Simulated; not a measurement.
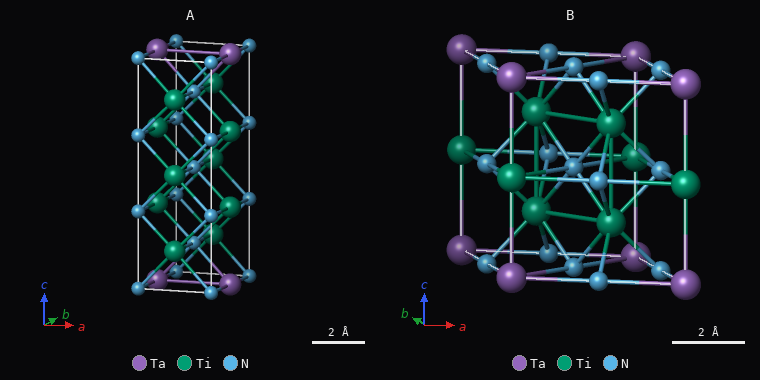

Two structures of TaTi₅N₆, each relaxed to rest (conventional cells in solid outline, small ones repeated, not to one scale). Method: DFT PBE, scalar-relativistic, plane waves, PAW, without spin polarisation.

What structure does each panel show?

A: 12 atoms a cell on a primitive orthorhombic lattice, Pmmm. B: 12 atoms a cell on a primitive hexagonal lattice, P6/mmm.

Which polymorph is favoured?

A is lower, by 511 meV/atom at this level of theory (energies at zero smearing). Volumes: A 9.8, B 10.5 Å³/atom.

One or both may be structure types tried for this composition rather than known phases.

Timing: of two timed runs behind this (PBE cell relaxation), the shorter took 2.3 min of wall time and the longer 6.5 min, on 1 to 2 threads of Intel Xeon Platinum 8488C (Sapphire Rapids) or Intel Xeon at 2.5 GHz (Skylake/Cascade Lake). Shared hosts; development build.
